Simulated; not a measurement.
System: SnO2 (slab).

```xyz
18
Lattice="3.2121 0.0000 0.0000 0.0000 4.7690 0.0000 0.0000 0.0000 28.7701" Properties=species:S:1:pos:R:3 pbc="T T T"
O     0.0000    1.6908    7.3470
Sn    1.6060    2.2826    8.3989
O     0.0000    3.3962    9.2551
O     1.6060    0.9298    9.9139
Sn    0.0000    4.7275   10.8078
O     1.6060    3.7930   11.7210
O     0.0000    1.4117   12.2751
Sn    1.6060    2.3427   13.1926
O     0.0000    3.2707   14.1118
O     1.6060    0.8862   14.6584
Sn    0.0000    4.7271   15.5776
O     1.6060    3.7962   16.4951
O     0.0000    1.4085   17.0492
Sn    1.6060    2.3430   17.9624
O     0.0000    3.3143   18.8562
O     1.6060    1.0117   19.5151
Sn    0.0000    4.6671   20.3713
O     1.6060    4.0753   21.4231
```

All numbers below come from DFT PBEsol, scalar-relativistic, plane waves, PAW.

Question: What can the converged valence pseudo-density and electron localisation function tell about the bonding?

Answer: Sn–O (2.03 Å): ρ is about 0.7 e/Å³ halfway; the ELF peaks at about 0.80 in the valence shell of O, 0.6 Å from its nucleus, and is about 0.25 at the midpoint; no localised pair shows between them.
Sn–O (2.07 Å): ρ at the midpoint is about 0.65 e/Å³; the ELF peaks at about 0.80 in the valence shell of O, 0.6 Å from its nucleus, and is about 0.25 at the midpoint: no localised pair shows between them.

Question: Metal or insulator at this level of theory?

Answer: It is gapped, with a Kohn–Sham gap of 1.4 eV on the k-point mesh, an upper bound to the gap of this method.

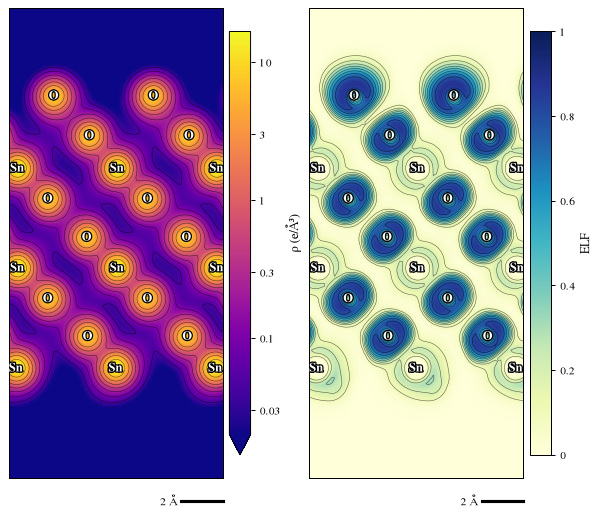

Computed valence pseudo-density and electron localisation function on the (100) plane of the calculation cell, a cut from vacuum to vacuum, in this order. 

Cost: the PBEsol relaxation behind this (18 atoms in its input) took 3.4 min of wall time on 2 threads of Intel Xeon Platinum 8488C (Sapphire Rapids), with a peak memory of 1.2 GiB. Command: `dft run input.yaml --threads 2 --pin off --max-ram 5120MiB --backend cpu --events-out ev --progress --plain --runs-dir out`. The host was shared, so the time is rough. The program was a development build.
